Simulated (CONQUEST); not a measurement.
# Energy of Ir along an even scaling of the cell

System: Ir (P6₃/mmc, 4 atoms in the cell).
Method: Kohn-Sham DFT of a periodic cell, PBE, PseudoDojo NC PBE, no spin polarisation (CONQUEST 1.3).

The 7 runs differ only in the geometry, by an even scaling of the cell at fixed fractional positions. The structure derives from a Materials Project entry.

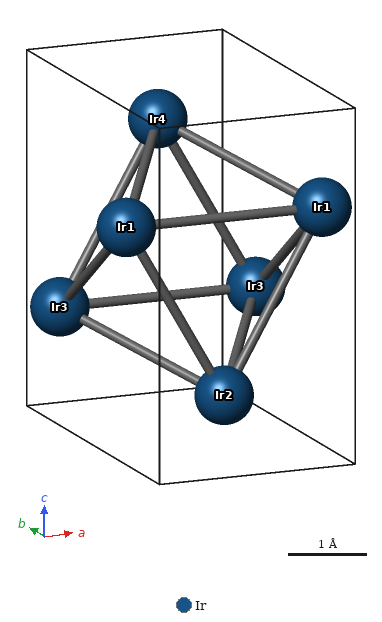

Figure 1. The structure of run 4 (ball-and-stick view of the cell of the calculation, seen slightly off an axis; atoms are numbered from 1 in the order of the input).

### Input of run 4
```
IO.Title Ir
IO.Coordinates coords.dat
IO.FractionalAtomicCoords T
IO.Iprint 2
IO.Iprint_init 1
General.NumberOfSpecies 1
General.PseudopotentialType hamann
AtomMove.TypeOfRun static
AtomMove.FullStress T
Grid.PointsAlongX 32
Grid.PointsAlongY 48
Grid.PointsAlongZ 48
DM.SolutionMethod diagon
Diag.MPMesh T
Diag.GammaCentred T
Diag.MPMeshX 10
Diag.MPMeshY 6
Diag.MPMeshZ 6
Diag.kT 0.00183747
minE.SCTolerance 1e-6
SC.MaxIters 100
IO.AtomChargeOutput T
%block ChemicalSpeciesLabel
1 192.220 Ir
%endblock
```

Command:
```bash
OMP_NUM_THREADS=1 Conquest
```

Lattice vectors (Å) and fractional positions of run 4:
```
   2.751378    0.000000    0.000000
   0.000000    4.462290    0.000000
   0.000000    0.000000    4.765526
Ir  0.000000  0.250000  0.666667
Ir  0.500000  0.250000  0.166667
Ir  0.000000  0.750000  0.333333
Ir  0.500000  0.750000  0.833333
```

Run 2 has the same physical settings and fractional positions; its lattice vectors (Å) are:
```
   2.714193    0.000000    0.000000
   0.000000    4.401981    0.000000
   0.000000    0.000000    4.701119
```

### Results, with one run withheld

| run | volume per atom (Å³) | free energy per atom, from the lowest run given (meV) | pressure (GPa) |
| --- | --- | --- | --- |
| 1 | 13.749 | 92.62 | 31.16 |
| 2 | 14.042 | ? | ? |
| 3 | 14.335 | 15.60 | 12.02 |
| 4 | 14.627 | 0.89 | 4.07 |
| 5 | 14.920 | 0.00 | −2.92 |
| 6 | 15.212 | 11.01 | −9.07 |
| 7 | 15.505 | 32.58 | −14.32 |

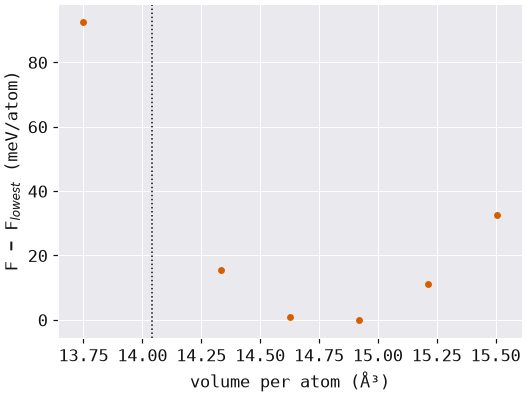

Figure 2. Free energy per atom of the runs given; the dotted line marks run 2.

Fit the runs given and predict run 2.

A cubic polynomial in V^(−2/3) (the Birch–Murnaghan form), fitted to the 6 runs given, misses them by at most 0.11 meV per atom. With x = V^(−2/3) − 0.16660 Å⁻², it reads F = −0.54128 + 1782.1 x + 1.3281e+06 x² + 4.4667e+06 x³ (meV per atom). At run 2 it gives 45.42 meV per atom, and the run itself gives 45.49. The slope of the fit gives a pressure −dF/dV of 20.89 GPa there, and the run prints 20.83 GPa. The two needn't agree exactly: the fit is approximate, and the printed stress carries an error of its own. The fit has its minimum at 14.795 Å³ per atom, where V d²F/dV² gives 350 GPa. Cell shape and fractional positions are held, so this is the stiffness under even scaling; the relaxed bulk modulus wasn't computed.

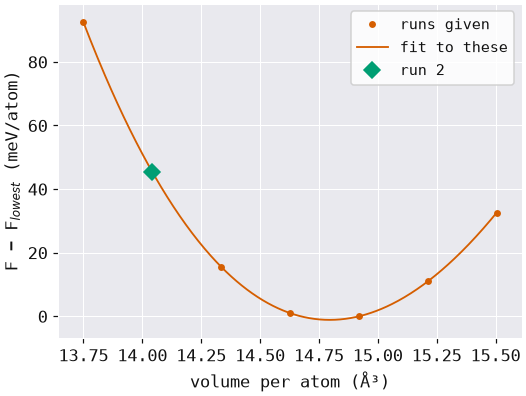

Figure 3. The fit and the withheld run.

### Some lines of the output (run 2)
```
[...]
      Using Fermi-Dirac smearing
          Free Energy (E-TS)               :      -460.576665983923249 Ha
          DFT Total Energy                 :      -460.562183223231386 Ha
          Free Energy (E-TS)               :      -460.569896191814792 Ha
          DFT Total Energy                 :      -460.568298536092016 Ha
          Free Energy (E-TS)               :      -460.569972663791248 Ha
          DFT Total Energy                 :      -460.568334514454932 Ha
          Free Energy (E-TS)               :      -460.569997034594394 Ha
          DFT Total Energy                 :      -460.568334267673492 Ha
          Free Energy (E-TS)               :      -460.569997423669520 Ha
          DFT Total Energy                 :      -460.568334783713226 Ha
      | Free Energy as E-TS      =      -460.569997423669520 Ha
      |* DFT total energy        =      -460.568334783713226 Ha
    force: Average pressure:     20.83123434 GPa
```

Notes: Spin–orbit coupling is left out, which matters for Ir. With a small basis of atomic orbitals these values can differ much from converged plane-wave results.

Run times: 7 timed runs behind this (PBE equation of state) took 1.8 to 1.9 min of wall time each (median 1.8 min), on one thread of AMD EPYC 7B13 (Zen 3). The hosts were shared, so the times are rough.
